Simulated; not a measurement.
Geometry relaxation of NbN (part 1 of 2)

System: NbN (Fm-3m, 2 atoms in the cell).
Method: DFT PBEsol, scalar-relativistic, plane waves, PAW, no spin polarisation.

The structure derives from an entry of the Crystallography Open Database. It belongs to a series of runs on one base structure; here: relaxed at 50 GPa.

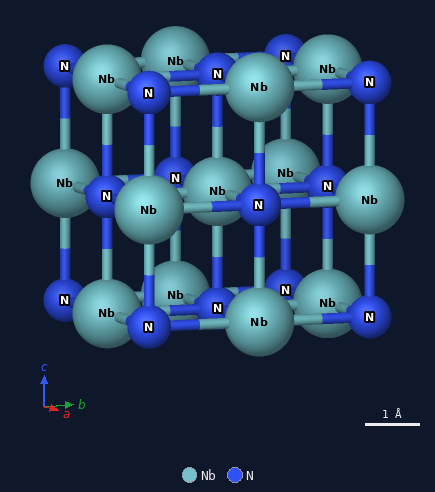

Fig. 1: The input geometry (ball-and-stick view of the cell 4 times as large as that of the calculation, set on its symmetry axes, seen slightly off an axis). Near neighbours in the crystal (not all of them lie inside the picture): Nb has 6 N at 2.19 Å; N has 6 Nb at 2.19 Å.

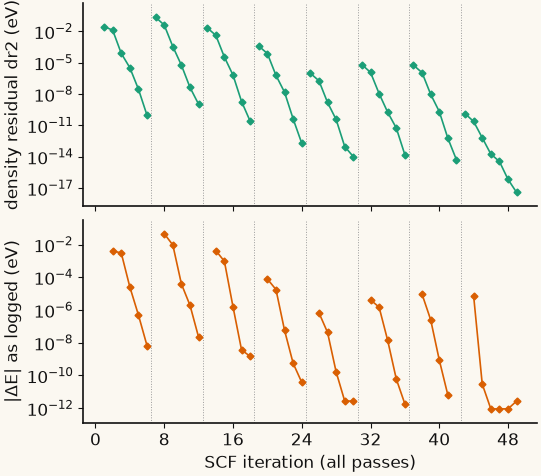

Fig. 2: Convergence of the self-consistent field: density residual dr2 and size of the energy change against the SCF iteration. The dotted lines part the SCF passes of the relaxation: geometry steps, rejected trials and re-solves on a re-selected basis. The 8 passes take 6 to 7 iterations each, 49 in all.

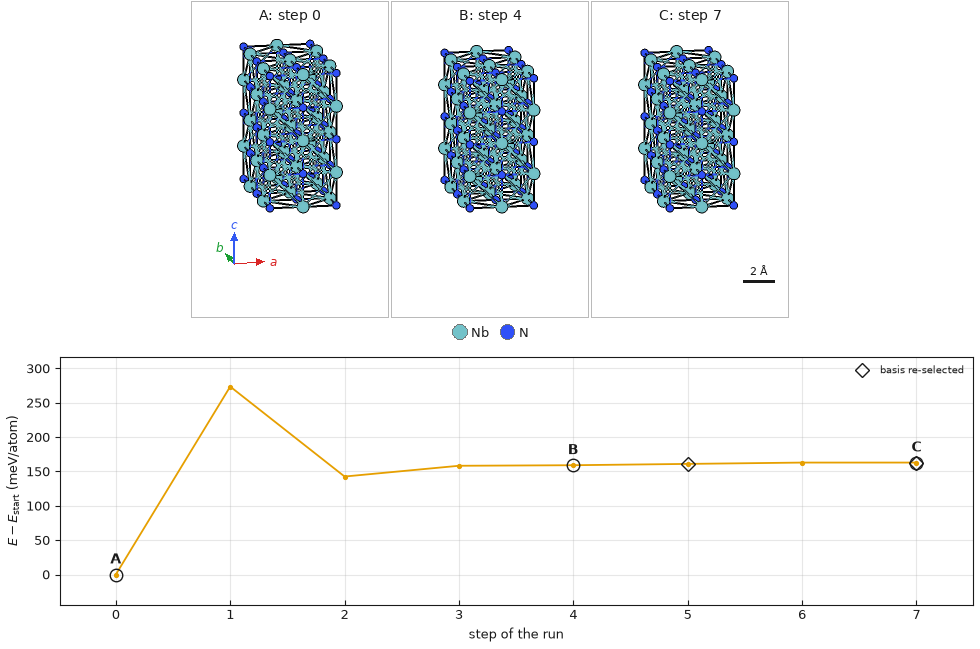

Fig. 3: Frames of the relaxation (ball-and-stick view of the cell 4 times as large as that of the calculation, set on its symmetry axes, repeated 1 × 2 × 2, seen slightly off an axis) above the curves, on which the letters mark them (the first geometry is step 0 here and step 1 in the log).

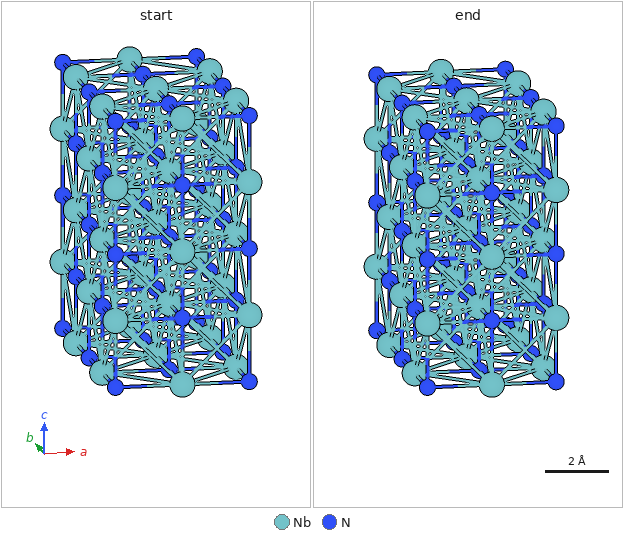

Fig. 4: Before (left) and after (right) the relaxation, at one scale (ball-and-stick view of the cell 4 times as large as that of the calculation, set on its symmetry axes, repeated 1 × 2 × 2, seen slightly off an axis). The energy rises by 163 meV per atom in 5 geometry steps. With the target pressure of 50 GPa, the enthalpy E + pV changes by −199 meV per atom. All forces vanish by symmetry, so only the cell relaxes. Pressure: 0.00 GPa at the start and 50.00 GPa at the end. No atom moves by more than 0.005 Å relative to the cell. The volume changes by −11.0 %, with a = b = c 4.382 → 4.214 Å (−3.8 %). Distances before and after: Nb1–Nb1 3.098 → 2.980 Å, Nb1–N2 2.191 → 2.107 Å. The space group stays Fm-3m (No. 225). The energy change given includes the shifts at the re-selections in mid-walk, which come without any move. A last SCF at the same geometry on a re-selected plane-wave basis shifts the energy by +0.0 meV per atom. (Atoms are counted from 1 in the order of the input.)

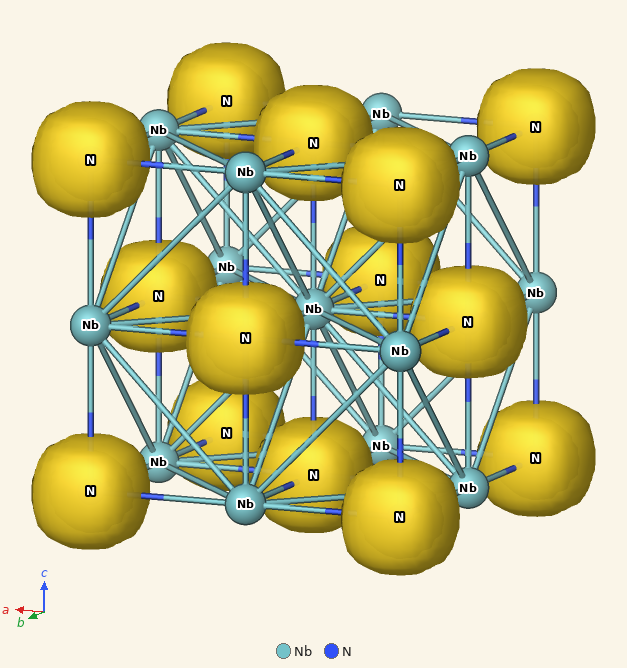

Fig. 5: Isosurface of the electron localisation function at 0.75 (yellow), seen at an oblique angle. Core shells and regions of very low density are left out. Sticks mark near contacts. The outline is the cell set on symmetry axes. Along the contacts the grid gives the following. Nb–N (2.11 Å): the ELF peaks at about 0.80 in the valence shell of N, 0.6 Å from its nucleus, and drops to about 0.15 between the two atoms (no shared pair; the contact is polar). Nb–Nb (2.98 Å): the ELF is about 0.20 at the midpoint; no shared electron pair. The plotted fields are those of the smooth pseudo-waves, so they aren't physical inside the PAW spheres.

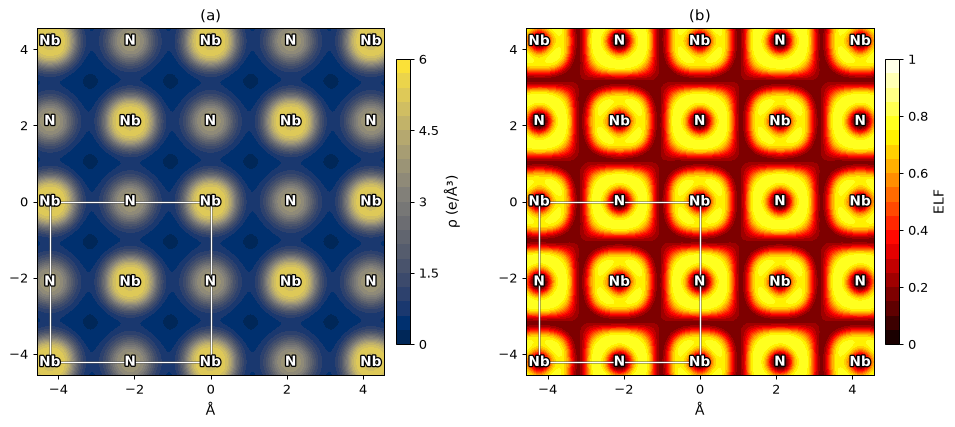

Fig. 6: (a) valence charge density (pseudo); (b) electron localisation function on the (100) plane of the conventional cell. The section cuts through Nb and N sites. Nb–N (2.11 Å): ρ is about 0.67 e/Å³ halfway; the ELF peaks at about 0.80 in the valence shell of N, 0.6 Å from its nucleus, and drops to about 0.15 between the two atoms; a polar contact without a shared pair, in a metal. Nb–Nb (2.98 Å): the density is about 0.27 e/Å³ at the midpoint; the ELF is about 0.20 at the midpoint; no shared electron pair. Away from the nuclei the density in this plane falls to 0.27 e/Å³ at its lowest. The strong features right at Nb lie inside the PAW spheres (semicore, d or f shells) and say nothing about bonding.

These pictures come from the run below.

## Input file
```yaml
crystal:
  lattice:
    - [0.0, 2.1908865822, 2.1908865822]
    - [2.1908865822, 0.0, 2.1908865822]
    - [2.1908865822, 2.1908865822, 0.0]
  atoms:
    - { symbol: Nb, position: [0.5, 0.5, 0.5] }
    - { symbol: "N", position: [0.0, 0.0, 0.0] }
basis:
  ecutwfc: 420
kpoints:
  mp_grid: { grid: [16, 16, 16] }
hamiltonian:
  xc: pbesol
scf:
  occupations: { method: fermi_dirac, width: 0.15 }
output:
  forces: true
  stress: true
  eigenvalues: true
  write_density: true
  write_potential: true
  elf: true
  volumetric_format: npy
relax:
  adjacent_minimum: "off"
  f_tol: 0.001
  max_steps: 60
  cell: { stress_tol: 0.02, p_target: 50.0 }
```

Run as:
```bash
dft run input.yaml --threads 1 --pin off --max-ram 3072MiB --backend cpu --events-out ev --progress --plain --runs-dir out
```

## Output
```
Engine: dft, x86_64-unknown-linux-gnu
Pseudopotentials: kind: paw
Pseudopotential: Nb, paw, valence charge 13, recommended cutoff 420 eV (normal), Nb.paw
Pseudopotential: N, paw, valence charge 5, recommended cutoff 420 eV (normal), N.paw
Functional definition: PBEsol
  exchange = pbesol_x
  correlation = pbesol_c
Crystal: 2 atoms, lattice volume = 21.032 Å³
Basis set: ecut = 420 eV, 411 PW (Γ), exchange–correlation on 48×48×48 points (8 copies of the dense FFT grid, shifted against one another)
Bands: 13, of which v1, the nominal top of the filled ones, is band 9 counted from 1 (8 counted from 0)
Symmetry: 48 space group operations
Space group: Fm-3m (ITA 225), of the structure as read, at distance tolerance 2.8e-5 Å
k-points: 145 of 4096
Non-local potential: Nb, projectors of the file, l = 0: 3, l = 1: 2, l = 2: 2, l = 3: 1
Non-local potential: N, projectors of the file, l = 0: 2, l = 1: 2, l = 2: 1
PAW form: soft (Blöchl's): semilocal exchange-correlation on the pseudo side does not see the compensation charge
PAW frozen core: Nb, regenerated for the run's functional, and the local potential with it (the file was generated under x = pbe(κ = 0.804, μ = 0.2195149727645171), c = pbe(β = 0.06672455060314922))
PAW frozen core: N, regenerated for the run's functional, and the local potential with it (the file was generated under x = pbe(κ = 0.804, μ = 0.2195149727645171), c = pbe(β = 0.06672455060314922))
PAW one-centre angular grid: Nb, 590 points (default); XC on 64 Gauss nodes
PAW one-centre angular grid: N, 110 points (default); XC on 64 Gauss nodes
Initial density: superposition of atomic densities (neutral atoms: chi_scale 0, normalization atom), corrected by the library's trained network
Initial wavefunctions: pseudopotential atomic-orbital guess
Functional: x = pbesol(κ = 0.804, μ = 0.12345679012345678), c = pbesol(β = 0.046)
SCF iter   1: F=—  HF=-4876.292032 eV  |F-HF|=—  |Δ(HF+E_count)|=         —  Δρ=1.18e-2  dr2=2.82e-2  ethr=1.77e-3  ⟨swp⟩=5.0  Hψ=21569  notcnv=0  defer=13
automatic band count: the SCF goes on with 17 bands, as 13 were too few: the levels above may hold too much charge
preconditioner: auto → none  [metal: Δε(μ)=0.010 eV  Ē_g=15.054 eV  σ=0.150 eV  W_gap=0.02  n_scr=8 (ndim 8)  ℏωp=25.6 eV  f_vac=0.000  D(μ)=0.96/eV (n_scr^D=14)  sad-step TF]
SCF iter   2: F=—  HF=-4876.287881 eV  |F-HF|=—  |Δ(HF+E_count)|=   4.15e-3  Δρ=7.61e-3  dr2=1.29e-2  ethr=1.57e-4  ⟨swp⟩=1.0  Hψ=3625  notcnv=0  defer=13
SCF iter   3: F=—  HF=-4876.284841 eV  |F-HF|=—  |Δ(HF+E_count)|=   3.04e-3  Δρ=8.07e-4  dr2=7.72e-5  ethr=7.16e-5  ⟨swp⟩=1.9  Hψ=2767  notcnv=0  defer=13
SCF iter   4: F=—  HF=-4876.284816 eV  |F-HF|=—  |Δ(HF+E_count)|=   2.53e-5  Δρ=1.35e-4  dr2=3.30e-6  ethr=4.29e-7  ⟨swp⟩=2.3  Hψ=3512  notcnv=0  defer=13
iter 5 did not close the SCF: its close was put off for the readings that it lacked (scf_convergence_deferred on its scf_iter line)
SCF iter   5: F=-4876.284816 eV  HF=-4876.284816 eV  |F-HF|=2.05e-8  |Δ(HF+E_count)|=   4.91e-7  Δρ=1.52e-5  dr2=2.90e-8  ethr=1.83e-8  ⟨swp⟩=2.0  Hψ=2982  notcnv=0  defer=13
SCF iter   6: F=-4876.284816 eV  HF=-4876.284816 eV  |F-HF|=9.82e-11  |Δ(HF+E_count)|=   6.50e-9  Δρ=1.52e-6  dr2=9.23e-11  ethr=1.61e-10  ⟨swp⟩=7.4  Hψ=13362  notcnv=0
SCF 1 converged in 6 iterations: F = -4876.284816 eV  dr2 = 9.23e-11
  greatest PAW one-centre occupation: 0.998 electrons in one spin orbital (limit 2), on the Nb atom at site 0 (counted from 0), in its partial waves of l = 0
relax step   1: F+E_penalty+E_count = -4876.28481564 eV  Δ(F+E_penalty+E_count) = +0.000e0 eV  max|allowed force component| = 1.874e-29 eV/Å  Δτ_max = 0.0000 Å  P = +0.003 GPa  Ω = 21.032 Å³  (6 SCF iters, dr2 threshold 1.00e-7 eV, accepted)
Crystal: 2 atoms, lattice volume = 18.104 Å³
Basis set: ecut = 420 eV, 339 PW (Γ), exchange–correlation on 48×48×48 points (8 copies of the dense FFT grid, shifted against one another)
Bands: 17, of which v1, the nominal top of the filled ones, is band 9 counted from 1 (8 counted from 0)
Initial density: handed on by an earlier stage of this run
Initial wavefunctions: those handed on with the density
iter 1 solved again at ethr=1.23e-3 eV; its pass at ethr=3.10e-3 eV (dr2=2.21e-1 eV) is discarded
SCF iter   1: F=—  HF=-4875.793296 eV  |F-HF|=—  |Δ(HF+E_count)|=         —  Δρ=3.58e-2  dr2=2.21e-1  ethr=1.23e-3  ⟨swp⟩=1.1  Hψ=15379  notcnv=0
preconditioner: auto → none  [metal: Δε(μ)=0.016 eV  Ē_g=26.107 eV  σ=0.150 eV  W_gap=0.03  n_scr=8 (ndim 8)  ℏωp=34.9 eV  f_vac=0.000  D(μ)=0.79/eV (n_scr^D=8)]
SCF iter   2: F=—  HF=-4875.746995 eV  |F-HF|=—  |Δ(HF+E_count)|=   4.63e-2  Δρ=1.42e-2  dr2=3.95e-2  ethr=1.23e-3  ⟨swp⟩=2.0  Hψ=3061  notcnv=0
SCF iter   3: F=—  HF=-4875.737605 eV  |F-HF|=—  |Δ(HF+E_count)|=   9.39e-3  Δρ=1.74e-3  dr2=3.50e-4  ethr=2.19e-4  ⟨swp⟩=1.1  Hψ=2614  notcnv=0
SCF iter   4: F=—  HF=-4875.737566 eV  |F-HF|=—  |Δ(HF+E_count)|=   3.89e-5  Δρ=2.48e-4  dr2=5.72e-6  ethr=1.94e-6  ⟨swp⟩=2.2  Hψ=3256  notcnv=0
SCF iter   5: F=—  HF=-4875.737568 eV  |F-HF|=—  |Δ(HF+E_count)|=   1.93e-6  Δρ=3.16e-5  dr2=4.27e-8  ethr=3.18e-8  ⟨swp⟩=2.7  Hψ=3910  notcnv=0
SCF iter   6: F=-4875.737568 eV  HF=-4875.737568 eV  |F-HF|=8.08e-10  |Δ(HF+E_count)|=   2.16e-8  Δρ=3.06e-6  dr2=1.06e-9  ethr=2.37e-10  ⟨swp⟩=6.0  Hψ=13197  notcnv=0
SCF 2 converged in 6 iterations: F = -4875.737568 eV  dr2 = 1.06e-9
relax step   2: F+E_penalty+E_count = -4875.73756756 eV  Δ(F+E_penalty+E_count) = +5.472e-1 eV  max|allowed force component| = 6.837e-30 eV/Å  Δτ_max = 0.0000 Å  P = +69.387 GPa  Ω = 18.104 Å³  energy of the carried Pulay correction = +8.589e-3 eV  (6 SCF iters, dr2 threshold 2.00e-7 eV, accepted)
Crystal: 2 atoms, lattice volume = 18.837 Å³
iter 1 solved again at ethr=1.19e-4 eV; its pass at ethr=3.10e-3 eV (dr2=2.14e-2 eV) is discarded
SCF iter   1: F=—  HF=-4876.004779 eV  |F-HF|=—  |Δ(HF+E_count)|=         —  Δρ=1.08e-2  dr2=2.13e-2  ethr=1.19e-4  ⟨swp⟩=1.2  Hψ=14305  notcnv=0
preconditioner: auto → none  [metal: Δε(μ)=0.005 eV  Ē_g=25.593 eV  σ=0.150 eV  W_gap=0.01  n_scr=8 (ndim 8)  ℏωp=34.2 eV  f_vac=0.000  D(μ)=0.84/eV (n_scr^D=8)]
SCF iter   2: F=—  HF=-4876.000466 eV  |F-HF|=—  |Δ(HF+E_count)|=   4.31e-3  Δρ=4.48e-3  dr2=4.17e-3  ethr=1.18e-4  ⟨swp⟩=1.0  Hψ=2465  notcnv=0
SCF iter   3: F=—  HF=-4875.999517 eV  |F-HF|=—  |Δ(HF+E_count)|=   9.49e-4  Δρ=5.28e-4  dr2=3.42e-5  ethr=2.31e-5  ⟨swp⟩=1.2  Hψ=2578  notcnv=0
SCF iter   4: F=—  HF=-4875.999515 eV  |F-HF|=—  |Δ(HF+E_count)|=   1.59e-6  Δρ=8.45e-5  dr2=6.59e-7  ethr=1.90e-7  ⟨swp⟩=2.1  Hψ=2936  notcnv=0
iter 5 did not close the SCF: its close was put off for the readings that it lacked (scf_convergence_deferred on its scf_iter line)
SCF iter   5: F=-4875.999515 eV  HF=-4875.999515 eV  |F-HF|=1.31e-9  |Δ(HF+E_count)|=   3.58e-9  Δρ=7.75e-6  dr2=1.91e-9  ethr=3.66e-9  ⟨swp⟩=2.7  Hψ=3977  notcnv=0
SCF iter   6: F=-4875.999515 eV  HF=-4875.999515 eV  |F-HF|=1.27e-11  |Δ(HF+E_count)|=   1.48e-9  Δρ=6.18e-7  dr2=2.53e-11  ethr=1.06e-11  ⟨swp⟩=4.1  Hψ=10559  notcnv=0
SCF 3 converged in 6 iterations: F = -4875.999515 eV  dr2 = 2.53e-11
relax step   3: F+E_penalty+E_count = -4875.99951542 eV  Δ(F+E_penalty+E_count) = -2.619e-1 eV  max|allowed force component| = 1.284e-29 eV/Å  Δτ_max = 0.0000 Å  P = +46.888 GPa  Ω = 18.837 Å³  energy of the carried Pulay correction = +6.321e-3 eV  (6 SCF iters, dr2 threshold 2.00e-7 eV, accepted)
Crystal: 2 atoms, lattice volume = 18.732 Å³
iter 1 solved again at ethr=2.24e-6 eV; its pass at ethr=3.10e-3 eV (dr2=4.04e-4 eV) is discarded
SCF iter   1: F=—  HF=-4875.968283 eV  |F-HF|=—  |Δ(HF+E_count)|=         —  Δρ=1.46e-3  dr2=3.88e-4  ethr=2.24e-6  ⟨swp⟩=1.0  Hψ=11868  notcnv=0
preconditioner: auto → none  [metal: Δε(μ)=0.005 eV  Ē_g=25.668 eV  σ=0.150 eV  W_gap=0.01  n_scr=8 (ndim 8)  ℏωp=34.3 eV  f_vac=0.000  D(μ)=0.83/eV (n_scr^D=8)]
SCF iter   2: F=—  HF=-4875.968204 eV  |F-HF|=—  |Δ(HF+E_count)|=   7.83e-5  Δρ=6.01e-4  dr2=7.46e-5  ethr=2.16e-6  ⟨swp⟩=1.0  Hψ=2465  notcnv=0
SCF iter   3: F=—  HF=-4875.968186 eV  |F-HF|=—  |Δ(HF+E_count)|=   1.79e-5  Δρ=7.28e-5  dr2=6.21e-7  ethr=4.15e-7  ⟨swp⟩=1.1  Hψ=2561  notcnv=0
iter 4 did not close the SCF: its close was put off for the readings that it lacked (scf_convergence_deferred on its scf_iter line)
SCF iter   4: F=-4875.968186 eV  HF=-4875.968186 eV  |F-HF|=5.84e-9  |Δ(HF+E_count)|=   5.71e-8  Δρ=1.20e-5  dr2=1.49e-8  ethr=3.45e-9  ⟨swp⟩=2.2  Hψ=3006  notcnv=0
iter 5 did not close the SCF: its close was put off for the readings that it lacked (scf_convergence_deferred on its scf_iter line)
SCF iter   5: F=-4875.968186 eV  HF=-4875.968186 eV  |F-HF|=3.55e-11  |Δ(HF+E_count)|=  5.51e-10  Δρ=1.13e-6  dr2=4.20e-11  ethr=8.28e-11  ⟨swp⟩=2.5  Hψ=3935  notcnv=0
SCF iter   6: F=-4875.968186 eV  HF=-4875.968186 eV  |F-HF|=9.09e-13  |Δ(HF+E_count)|=  3.82e-11  Δρ=6.37e-8  dr2=1.99e-13  ethr=1.00e-12  ⟨swp⟩=4.0  Hψ=8882  notcnv=0
SCF 4 converged in 6 iterations: F = -4875.968186 eV  dr2 = 1.99e-13
```

Cost: the PBEsol cell relaxation behind this (2 atoms in its input) took 31 s of wall time on one thread of AMD EPYC 7R43 (Zen 3), with a peak memory of 0.44 GiB. The host was shared, and the program was a development build.
